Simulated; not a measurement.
Os: geometry relaxation

The run: geometry relaxation of Os (P6₃/mmc, 2 atoms in the cell). Method and program: DFT r2SCAN, scalar-relativistic, plane waves, PAW, no spin polarisation.

The structure derives from an entry of the Crystallography Open Database. It belongs to a series of runs on one base structure; here: volume × 1.06, shape and atoms relaxed. Figures and captions count atoms from 1; the log counts them from 0 in places.

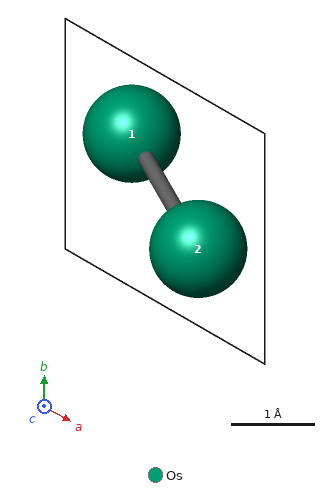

The input geometry (ball-and-stick view of the cell of the calculation, along the c axis; atoms are numbered from 1 in the order of the input). An atom can appear more than once, as a periodic image. Near neighbours in the periodic cell (some may lie outside the picture): Os has 12 Os at 2.73 to 2.79 Å.

Summary

- outcome: converged
- space group (tolerance 0.01 Å): P6₃/mmc (194)
- electrons treated: 32
- free energy: −22795.1432 eV
- Fermi energy: 23.999 eV
- gap on the k-point mesh: none (metallic)
- pressure: −21.67 GPa
- final volume: 29.71 Å³
- largest force (length of the vector) at the end: under 0.001 eV/Å
- final cell: a = 2.793 Å, b = 2.793 Å, c = 4.397 Å, α = 90.00°, β = 90.00°, γ = 120.00°
- hardware: 1 thread of Arm Neoverse V2, 24 GiB of memory available, shared host
- wall time: 47 s
- peak memory: 0.51 GiB

Remarks

Spin–orbit coupling is left out, which matters for Os. The cell is under a tension of 22 GPa at this level, so it is not at its volume of zero pressure.

The input
```yaml
crystal:
  lattice:
    - [2.7915176786, 0.0, 0.0]
    - [-1.3957588393, 2.4175252248, 0.0]
    - [0.0, 0.0, 4.4023348831]
  atoms:
    - { symbol: Os, position: [0.3333333333, 0.6666666667, 0.25] }
    - { symbol: Os, position: [0.6666666667, 0.3333333333, 0.75] }
basis:
  ecutwfc: 500
kpoints:
  mp_grid: { grid: [18, 18, 10] }
hamiltonian:
  xc: r2scan
scf:
  occupations: { method: gaussian, width: 0.1 }
output:
  forces: true
  stress: true
  eigenvalues: true
relax:
  adjacent_minimum: "off"
  f_tol: 0.01
  max_steps: 30
  cell: { stress_tol: 0.1, fix: [volume] }
```

Launched with:
```bash
dft run input.yaml --threads 1 --pin off --max-ram 2560MiB --backend cpu --events-out ev --progress --plain --runs-dir out
```

The program's output
```
Engine: dft, aarch64-unknown-linux-gnu
Pseudopotentials: kind: paw
Pseudopotential: Os, paw, valence charge 16, recommended cutoff 500 eV (meta_gga), Os.paw
Functional definition: r2SCAN
  parameter k0 = 0.174
  parameter k1 = 0.065
  parameter a1 = 4.9479
  exchange = r2scan_x(k0 = k0, k1 = k1, a1 = a1)
  correlation = r2scan_c
Crystal: 2 atoms, lattice volume = 29.709 Å³
Basis set: ecut = 500 eV, 749 PW (Γ), exchange–correlation on 96×96×144 points (64 copies of the dense FFT grid, shifted against one another)
Bands: 20, of which v1, the nominal top of the filled ones, is band 16 counted from 1 (15 counted from 0)
Symmetry: 24 space group operations
Space group: P63/mmc (ITA 194), of the structure as read, at distance tolerance 3.1e-5 Å
k-points: 222 of 3240
Non-local potential: Os, projectors of the file, l = 0: 3, l = 1: 2, l = 2: 2, l = 3: 1
PAW form: soft (Blöchl's): semilocal exchange-correlation on the pseudo side does not see the compensation charge
PAW frozen core: Os, regenerated for the run's functional (the file was generated under x = pbe(κ = 0.804, μ = 0.2195149727645171), c = pbe(β = 0.06672455060314922))
PAW one-centre angular grid: Os, 590 points (default); XC on 160 Gauss nodes
Initial density: superposition of atomic densities (neutral atoms: chi_scale 0, normalization atom), corrected by the library's trained network
Initial wavefunctions: pseudopotential atomic-orbital guess
Functional: x = r2scan, c = r2scan; τ floored in thin density (d = 2e-4 eV/Å³)
SCF iter   1: F=—  HF=-22795.090634 eV  |F-HF|=—  |Δ(HF+E_count)|=         —  Δρ=1.00e-2  dr2=5.69e-3  dr2_τ=2.97e-2  ethr=1.77e-3  ⟨swp⟩=4.5  Hψ=17519  notcnv=0
preconditioner: auto → none  [metal: Δε(μ)=0.009 eV  Ē_g=6.618 eV  σ=0.100 eV  W_gap=0.05  n_scr=8 (ndim 8)  ℏωp=27.3 eV  f_vac=0.000  D(μ)=1.62/eV (n_scr^D=22)  sad-step TF]
SCF iter   2: F=—  HF=-22795.135899 eV  |F-HF|=—  |Δ(HF+E_count)|=   4.53e-2  Δρ=6.24e-3  dr2=2.46e-3  dr2_τ=6.10e-4  ethr=1.78e-5  ⟨swp⟩=2.0  Hψ=8065  notcnv=0  defer=5
SCF iter   3: F=—  HF=-22795.142857 eV  |F-HF|=—  |Δ(HF+E_count)|=   6.96e-3  Δρ=8.57e-4  dr2=1.87e-4  dr2_τ=2.44e-5  ethr=7.68e-6  ⟨swp⟩=3.0  Hψ=7772  notcnv=0  defer=8
SCF iter   4: F=—  HF=-22795.143010 eV  |F-HF|=—  |Δ(HF+E_count)|=   1.53e-4  Δρ=4.18e-4  dr2=3.01e-5  dr2_τ=4.21e-6  ethr=5.85e-7  ⟨swp⟩=2.0  Hψ=6187  notcnv=0  defer=8
SCF iter   5: F=—  HF=-22795.143090 eV  |F-HF|=—  |Δ(HF+E_count)|=   7.94e-5  Δρ=1.99e-4  dr2=8.59e-6  dr2_τ=9.60e-7  ethr=9.42e-8  ⟨swp⟩=2.0  Hψ=6175  notcnv=0  defer=8
SCF iter   6: F=-22795.143111 eV  HF=-22795.143111 eV  |F-HF|=1.99e-7  |Δ(HF+E_count)|=   2.11e-5  Δρ=2.28e-5  dr2=9.16e-8  dr2_τ=5.46e-9  ethr=3.13e-10  ⟨swp⟩=5.4  Hψ=22340  notcnv=0
SCF 1 converged in 6 iterations: F = -22795.143111 eV  dr2 = 9.16e-8
  greatest PAW one-centre occupation: 1.000 electrons in one spin orbital (limit 2), on the Os atom at site 1 (counted from 0), in its partial waves of l = 0
relax step   1: F+E_penalty+E_count = -22795.14311105 eV  Δ(F+E_penalty+E_count) = +0.000e0 eV  max|allowed force component| = 6.014e-17 eV/Å  Δτ_max = 0.0000 Å  P = -21.705 GPa  Ω = 29.709 Å³  fix = [volume]  reactions: volume -21.705 GPa  (6 SCF iters, dr2 threshold 1.00e-7 eV, accepted)
Initial density: handed on by an earlier stage of this run
Initial wavefunctions: those handed on with the density
iter 1 solved again at ethr=7.94e-8 eV; its pass at ethr=3.10e-3 eV (dr2=2.54e-5 eV) is discarded
SCF iter   1: F=—  HF=-22795.142526 eV  |F-HF|=—  |Δ(HF+E_count)|=         —  Δρ=4.35e-4  dr2=5.48e-5  dr2_τ=7.96e-4  ethr=7.94e-8  ⟨swp⟩=3.0  Hψ=24401  notcnv=0
eigensolver tolerance schedule calibrated: the retry pair's looser diagonalisation under-reported the residual by θ = 0.54 (0.12/decade); ethr = c·dr2/N_el runs at the constant in force after the calibration composes with the one it found (an armed cap, an earlier calibration), c = 7.3e-2
preconditioner: auto → none  [metal: Δε(μ)=0.007 eV  Ē_g=6.613 eV  σ=0.100 eV  W_gap=0.04  n_scr=8 (ndim 8)  ℏωp=27.3 eV  f_vac=0.000  D(μ)=1.67/eV (n_scr^D=22)]
SCF iter   2: F=—  HF=-22795.143018 eV  |F-HF|=—  |Δ(HF+E_count)|=   4.92e-4  Δρ=1.75e-4  dr2=3.44e-6  dr2_τ=2.01e-6  ethr=7.94e-8  ⟨swp⟩=2.1  Hψ=8008  notcnv=0
SCF iter   3: F=—  HF=-22795.143019 eV  |F-HF|=—  |Δ(HF+E_count)|=   1.05e-6  Δρ=8.72e-5  dr2=7.83e-7  dr2_τ=4.66e-8  ethr=7.88e-9  ⟨swp⟩=2.2  Hψ=7735  notcnv=0
SCF iter   4: F=-22795.143019 eV  HF=-22795.143019 eV  |F-HF|=5.92e-9  |Δ(HF+E_count)|=   6.21e-7  Δρ=8.10e-6  dr2=1.38e-8  dr2_τ=1.88e-9  ethr=4.57e-10  ⟨swp⟩=5.3  Hψ=17777  notcnv=0
SCF 2 converged in 4 iterations: F = -22795.143019 eV  dr2 = 1.38e-8
relax step   2: F+E_penalty+E_count = -22795.14301948 eV  Δ(F+E_penalty+E_count) = +9.157e-5 eV  max|allowed force component| = 9.252e-17 eV/Å  Δτ_max = 0.0000 Å  P = -21.617 GPa  Ω = 29.709 Å³  energy of the carried Pulay correction = -7.018e-7 eV  fix = [volume]  (4 SCF iters, dr2 threshold 2.00e-7 eV, rejected (line search))
iter 1 solved again at ethr=2.72e-8 eV; its pass at ethr=3.10e-3 eV (dr2=8.69e-6 eV) is discarded
SCF iter   1: F=—  HF=-22795.143037 eV  |F-HF|=—  |Δ(HF+E_count)|=         —  Δρ=2.48e-4  dr2=1.80e-5  dr2_τ=2.72e-4  ethr=2.72e-8  ⟨swp⟩=3.0  Hψ=24074  notcnv=0
eigensolver tolerance schedule calibrated: the retry pair's looser diagonalisation under-reported the residual by θ = 0.52 (0.10/decade); ethr = c·dr2/N_el runs at the constant in force after the calibration composes with the one it found (an armed cap, an earlier calibration), c = 9.6e-2
preconditioner: auto → none  [metal: Δε(μ)=0.007 eV  Ē_g=6.613 eV  σ=0.100 eV  W_gap=0.04  n_scr=8 (ndim 8)  ℏωp=27.3 eV  f_vac=0.000  D(μ)=1.63/eV (n_scr^D=22)]
SCF iter   2: F=—  HF=-22795.143206 eV  |F-HF|=—  |Δ(HF+E_count)|=   1.69e-4  Δρ=1.06e-4  dr2=1.25e-6  dr2_τ=6.75e-7  ethr=2.72e-8  ⟨swp⟩=2.1  Hψ=8035  notcnv=0
SCF iter   3: F=—  HF=-22795.143200 eV  |F-HF|=—  |Δ(HF+E_count)|=   6.37e-6  Δρ=5.31e-5  dr2=2.86e-7  dr2_τ=1.53e-8  ethr=3.75e-9  ⟨swp⟩=1.3  Hψ=5183  notcnv=0
SCF iter   4: F=—  HF=-22795.143200 eV  |F-HF|=—  |Δ(HF+E_count)|=   2.08e-7  Δρ=5.11e-6  dr2=5.31e-9  dr2_τ=6.40e-10  ethr=8.56e-10  ⟨swp⟩=2.5  Hψ=7761  notcnv=0
SCF iter   5: F=—  HF=-22795.143200 eV  |F-HF|=—  |Δ(HF+E_count)|=   1.26e-9  Δρ=1.42e-6  dr2=5.59e-10  dr2_τ=1.47e-10  ethr=1.59e-11  ⟨swp⟩=2.6  Hψ=7853  notcnv=0
SCF iter   6: F=-22795.143200 eV  HF=-22795.143200 eV  |F-HF|=1.46e-11  |Δ(HF+E_count)|=  1.71e-10  Δρ=5.45e-7  dr2=6.91e-11  dr2_τ=2.99e-12  ethr=1.00e-12  ⟨swp⟩=4.4  Hψ=14430  notcnv=0
SCF 3 converged in 6 iterations: F = -22795.143200 eV  dr2 = 6.91e-11
relax step   3: F+E_penalty+E_count = -22795.14319980 eV  Δ(F+E_penalty+E_count) = -8.875e-5 eV  max|allowed force component| = 4.626e-17 eV/Å  Δτ_max = 0.0000 Å  P = -21.670 GPa  Ω = 29.709 Å³  energy of the carried Pulay correction = -2.911e-7 eV  fix = [volume]  reactions: volume -21.670 GPa  (6 SCF iters, accepted)
Initial wavefunctions: pseudopotential atomic-orbital guess (no wavefunctions were taken with the density)
iter 1 solved again at ethr=1.48e-8 eV; its pass at ethr=3.10e-3 eV (dr2=4.75e-6 eV) is discarded
SCF iter   1: F=—  HF=-22795.143208 eV  |F-HF|=—  |Δ(HF+E_count)|=         —  Δρ=4.46e-6  dr2=7.67e-10  dr2_τ=8.75e-9  ethr=1.48e-8  ⟨swp⟩=4.1  Hψ=32275  notcnv=0
preconditioner: auto → none  [metal: Δε(μ)=0.008 eV  Ē_g=6.613 eV  σ=0.100 eV  W_gap=0.04  n_scr=8 (ndim 8)  ℏωp=27.3 eV  f_vac=0.000  D(μ)=1.63/eV (n_scr^D=22)]
SCF iter   2: F=—  HF=-22795.143203 eV  |F-HF|=—  |Δ(HF+E_count)|=   4.06e-6  Δρ=2.07e-6  dr2=1.44e-10  dr2_τ=2.15e-10  ethr=2.40e-12  ⟨swp⟩=2.5  Hψ=8419  notcnv=0
SCF iter   3: F=-22795.143203 eV  HF=-22795.143203 eV  |F-HF|=7.28e-12  |Δ(HF+E_count)|=  2.58e-10  Δρ=4.32e-7  dr2=1.83e-11  dr2_τ=1.63e-11  ethr=1.00e-12  ⟨swp⟩=4.8  Hψ=16184  notcnv=0
SCF 4 converged in 3 iterations: F = -22795.143203 eV  dr2 = 1.83e-11
relax step   4: F+E_penalty+E_count = -22795.14320347 eV  Δ(F+E_penalty+E_count) = -3.673e-6 eV  max|allowed force component| = 1.018e-16 eV/Å  Δτ_max = 0.0000 Å  P = -21.670 GPa  Ω = 29.709 Å³  fix = [volume]  reactions: volume -21.670 GPa  stress off target by 2.43e-3 GPa on what of the cell is left free  SCF on the basis re-selected at this cell (its energy is not comparable with the rows above)  (3 SCF iters)
```

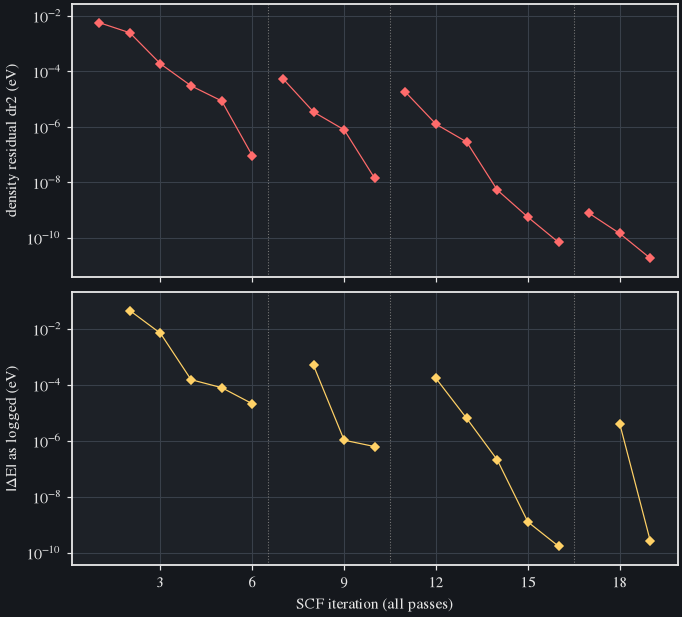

Convergence of the self-consistent field: density residual dr2 and size of the energy change against the SCF iteration. The dotted lines part the SCF passes of the relaxation: geometry steps, rejected trials and re-solves on a re-selected basis. The passes take 6, 4, 6 and 3 iterations.

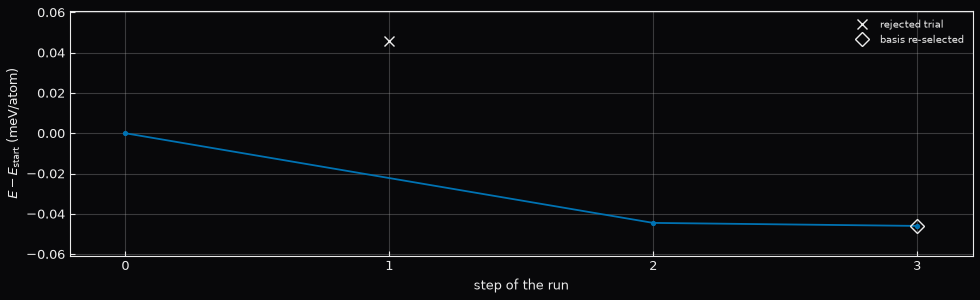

Progress of the relaxation, step by step (the first geometry is step 0 here and step 1 in the log). No atom moves by more than 0.005 Å relative to the cell. The space group stays P6_3/mmc (No. 194). Over 2 geometry steps the energy falls by next to nothing (0.0 meV per atom). All forces vanish by symmetry, so only the cell relaxes. Pressure: −21.70 GPa at the start and −21.67 GPa at the end. The line search rejected the trial step at point 1 (counted from 0) and went back. A last SCF at the same geometry on a re-selected plane-wave basis shifts the energy by next to nothing (0.0 meV per atom). (Atoms are counted from 1 in the order of the input.)

```
basis re-selected at this cell: Δ(F+E_penalty+E_count) = -3.673e-6 eV, ΔP = +0.000 GPa vs the last step (what re-selecting the basis moved, of the pressure what is left beyond the Pulay correction that the steps carried, after the strain that the cell walked since its last selection, with what the two solves' SCF thresholds leave and, on support functions, any second-order correction that the steps lacked; it is no measure of the basis error at this ecutwfc). This SCF's stress stands 2.43e-3 GPa from its target on what of the cell is left free (relax.cell.stress_tol is 1.00e-1 GPa) and its largest allowed force component is 1.02e-16 eV/Å (relax.f_tol is 1.00e-2 eV/Å): within both
SCF converged after 3 iterations
Free energy (F): -22795.143203 eV
Harris-Foulkes:  -22795.143203 eV  (|F-HF|=7.28e-12)
Internal energy: -22795.135062 eV  (E = F + TS)
E sigma→0 (E₀):  -22795.139133 eV
Entropy (-TS):   -0.008142 eV (-4.071 meV/atom)
Fermi energy:    23.999287 eV
--- Per-component energies (eV) ---
  E_band       = -216.244019
  E_kinetic    = 1120.792604
  E_local      = -1687.835125  (includes V_loc(G=0)·N_el)
  E_nonlocal   = -3.851729
  E_hartree    = 687.963683
  E_xc         = -503.987361
  E_vxc        = -625.562057  (∫ρ·V_xc dr)
  E_paw        = -18077.254547  (= ΣΔE_a)
  E_vpaw       = -432.295916  (= ΣTr[D̂ρ^β])
  E_aug_tail   = -0.000286  (compensation charges beyond the density's cutoff)
  E_vtau       = 36.580932  (kinetic-family band-sum trace: ∫τ·v_τ [+ j·A + Jᵃ·Aᵃ] dr)
  E_ewald      = -4330.192275
  E_core_change = -0.770026  (= ΣΔE_core)
  E_smearing   = -0.008142  (= −TS)
  E_closure    = 0.000000  (closes the sum)
  Σ components = -22795.143203   (vs F -22795.143203, Δ=0.00e0)
--- Forces (eV/Å), atoms counted from 1 ---
  atom   1  Os     0.00000000     0.00000000     0.00000000
  atom   2  Os     0.00000000    -0.00000000     0.00000000
  max |Σ_I F_I| component: 0.00e0 eV/Å
--- Stress (GPa, compression-positive) ---
      -21.671201       0.000000       0.000000
        0.000000     -21.671201       0.000000
        0.000000       0.000000     -21.667562
  P = ⅓ Tr σ = -21.6700 GPa (-216.700 kbar)
--- Band table (eV; the first three rows and the last of 222) ---
  k-point 0: bands = ["-64.5850", "-64.4829", "-23.8665", "-23.0501", "-23.0501", "-22.8896", "-22.8896", "-22.8336", "13.0915", "16.4235", "21.0928", "21.0928", "21.3776", "21.8880", "21.8880", "22.4559", "22.4559", "24.0074", "25.6066", "25.6066"]
  k-point 1: bands = ["-64.5825", "-64.4854", "-23.8425", "-23.0462", "-23.0462", "-22.8936", "-22.8936", "-22.8603", "13.2156", "16.4355", "21.0089", "21.0089", "21.3057", "21.8078", "21.8078", "22.6473", "22.6473", "23.5919", "25.6211", "25.6211"]
  k-point 2: bands = ["-64.5753", "-64.4927", "-23.7726", "-23.0349", "-23.0349", "-22.9374", "-22.9050", "-22.9050", "13.5773", "16.4469", "20.8633", "20.8633", "21.1096", "21.5999", "21.5999", "22.6354", "23.1049", "23.1049", "25.6228", "25.6228"]
  k-point 221: bands = ["-64.4788", "-64.4788", "-23.6561", "-23.6561", "-23.4174", "-23.4174", "-23.0171", "-23.0171", "18.3433", "18.3433", "19.2293", "19.2293", "20.6220", "20.6220", "22.6991", "22.6991", "25.5515", "25.5515", "32.0874", "32.0874"]
--- Relaxed structure (3 steps of the walk, 2 accepted, 1 SCFs on fresh bases) ---
  F+E_penalty+E_count = -22795.14320347 eV   max|allowed force component| = 1.018e-16 eV/Å   (the final SCF, on the basis selected at the relaxed cell)
  cell:  # Å, volume = 29.7094 Å³
    - [2.793167596435334, 0.0, 0.0]
    - [-1.396583798217667, 2.4189540955405193, 0.0]
    - [0.0, 0.0, 4.397135520528435]
  atoms:
    - { symbol: Os, position: [0.33333333333333337, 0.6666666666666667, 0.25] }
    - { symbol: Os, position: [0.6666666666666667, 0.33333333333333337, 0.75] }
```

Trajectory as extended XYZ (Å, eV, eV/Å), 4 frames, from step=1 to step=4
```
2
Lattice="2.7915 0.0000 0.0000 -1.3958 2.4175 0.0000 0.0000 0.0000 4.4023" Properties=species:S:1:pos:R:3:forces:R:3 step=1 energy=-22795.14311 pressure_GPa=-21.70
Os    0.0000    1.6117    1.1006    0.0000   0.0000   0.0000
Os    1.3958    0.8058    3.3018    0.0000   0.0000   0.0000
2
Lattice="2.7955 0.0000 0.0000 -1.3978 2.4210 0.0000 0.0000 0.0000 4.3898" Properties=species:S:1:pos:R:3:forces:R:3 step=2 energy=-22795.14302 pressure_GPa=-21.62 accepted=F
Os    0.0000    1.6140    1.0975    0.0000   0.0000   0.0000
Os    1.3978    0.8070    3.2923    0.0000   0.0000   0.0000
2
Lattice="2.7932 0.0000 0.0000 -1.3966 2.4190 0.0000 0.0000 0.0000 4.3971" Properties=species:S:1:pos:R:3:forces:R:3 step=3 energy=-22795.14320 pressure_GPa=-21.67
Os    0.0000    1.6126    1.0993    0.0000   0.0000   0.0000
Os    1.3966    0.8063    3.2979    0.0000   0.0000   0.0000
2
Lattice="2.7932 0.0000 0.0000 -1.3966 2.4190 0.0000 0.0000 0.0000 4.3971" Properties=species:S:1:pos:R:3:forces:R:3 step=4 energy=-22795.14320 pressure_GPa=-21.67
Os    0.0000    1.6126    1.0993    0.0000   0.0000   0.0000
Os    1.3966    0.8063    3.2979    0.0000   0.0000   0.0000
```

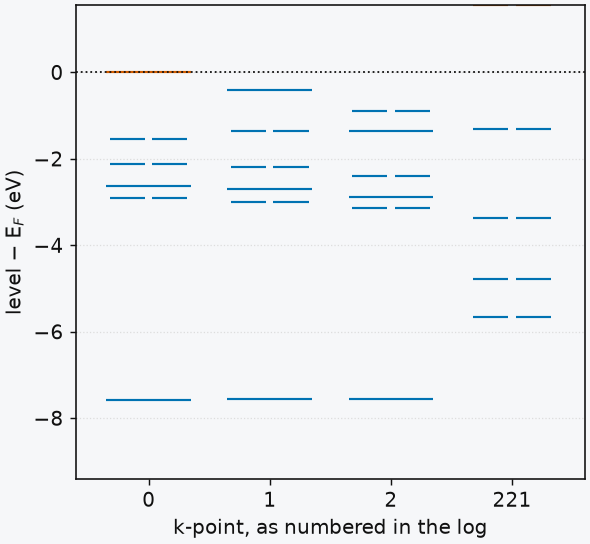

Kohn–Sham levels near the Fermi level (dotted) at the few k-points that the log prints; levels within 0.02 eV of each other stand side by side. The system is metallic on the full mesh.
